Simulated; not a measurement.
TiO2

Input file:

```
crystal:
  lattice:
    - [4.8126997814, 0.0, 0.0]
    - [0.0, 4.87188446, 0.0]
    - [-0.8628854487, 0.0, 4.9665942755]
  atoms:
    - { symbol: Ti, position: [0.27743526, 0.05280836, 0.21314827] }
    - { symbol: Ti, position: [0.72256474, 0.55280836, 0.28685173] }
    - { symbol: Ti, position: [0.72256474, 0.94719164, 0.78685173] }
    - { symbol: Ti, position: [0.27743526, 0.44719164, 0.71314827] }
    - { symbol: O, position: [0.06383822, 0.17696552, 0.85155674] }
    - { symbol: O, position: [0.93616178, 0.67696552, 0.64844326] }
    - { symbol: O, position: [0.93616178, 0.82303448, 0.14844326] }
    - { symbol: O, position: [0.06383822, 0.32303448, 0.35155674] }
    - { symbol: O, position: [0.44536099, 0.75763174, 0.46677186] }
    - { symbol: O, position: [0.55463901, 0.25763174, 0.03322814] }
    - { symbol: O, position: [0.55463901, 0.24236826, 0.53322814] }
    - { symbol: O, position: [0.44536099, 0.74236826, 0.96677186] }
hamiltonian:
  xc: r2scan
  pseudopotentials: { kind: paw }
kpoints:
  mp_grid: { grid: [6, 6, 6] }
scf:
  occupations: { method: fermi_dirac, width: 0.05 }
output:
  forces: true
  stress: true
  eigenvalues: true
  write_density: true
  write_potential: true
  elf: true
  volumetric_format: npy
relax:
  f_tol: 0.01
  max_steps: 40
  cell: { stress_tol: 0.05 }
```

Command:

```sh
dft run input.yaml --threads 4 --pin off --max-ram 11264MiB --backend cpu --events-out ev --progress --plain --runs-dir out
```

Below, planes, directions and counts refer to the conventional cell (a = 4.80 Å, b = 4.87 Å, c = 5.04 Å, α = 90.00°, β = 99.88°, γ = 90.00°).

The fields are those of the relaxed geometry.

Space group P2₁/c; a structure from a database of computed crystals, not necessarily the ambient phase.

Theory: Kohn-Sham DFT of a periodic cell, r2SCAN, built-in PAW.

**What can the converged valence pseudo-density and electron localisation function tell about the bonding?**

Ti–O (1.86 Å): ρ is about 0.91 e/Å³ halfway; the ELF peaks at about 0.80 in the valence shell of O, 0.6 Å from its nucleus, and is about 0.25 at the midpoint; no shared electron pair shows on this line.
Ti–O (1.97 Å): ρ is about 0.68 e/Å³ halfway; the ELF peaks at about 0.85 in the valence shell of O, 0.6 Å from its nucleus, and is about 0.20 at the midpoint; no shared electron pair shows on this line.
Ti–O (2.03 Å): ρ at the midpoint is about 0.61 e/Å³; the ELF peaks at about 0.85 in the valence shell of O, 0.6 Å from its nucleus, and is about 0.20 at the midpoint (no shared electron pair shows on this line).

**Metal or insulator at this level of theory?**

It is gapped, with a Kohn–Sham gap of 2.7 eV on the k-point mesh, an upper bound to the gap of this method.

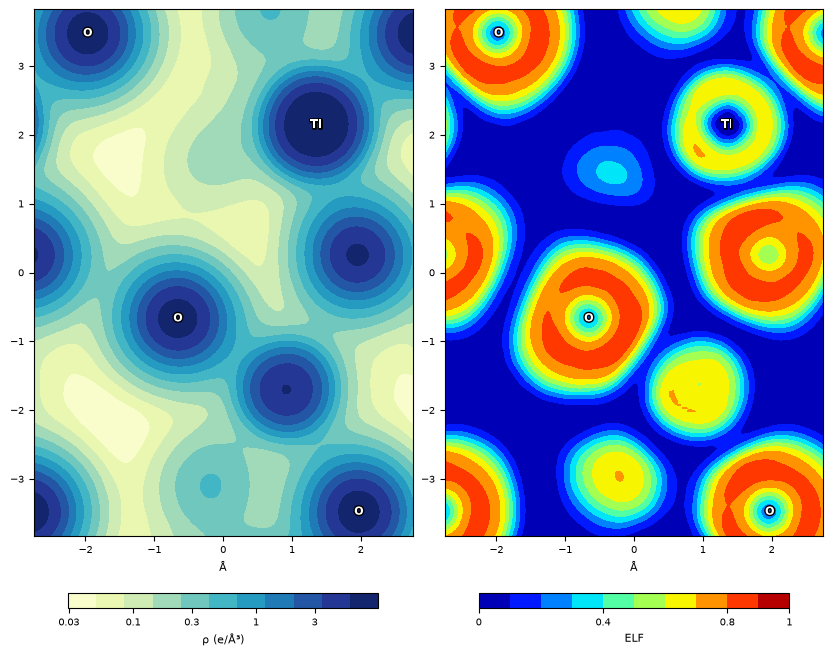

Computed valence pseudo-density and electron localisation function on the (011) plane of the conventional cell, in this order. Atoms just off the plane (Ti, 0.5 Å away and O, 0.3 Å away) can leave unmarked features too.

Timing: a run of the r2SCAN cell relaxation behind this (12 atoms in its input) took 3.9 min (wall time) on 4 threads of Intel Xeon at 2.5 GHz (Skylake/Cascade Lake), with a peak memory of 1.1 GiB. The host was shared, so the time is rough. The program was a development build.
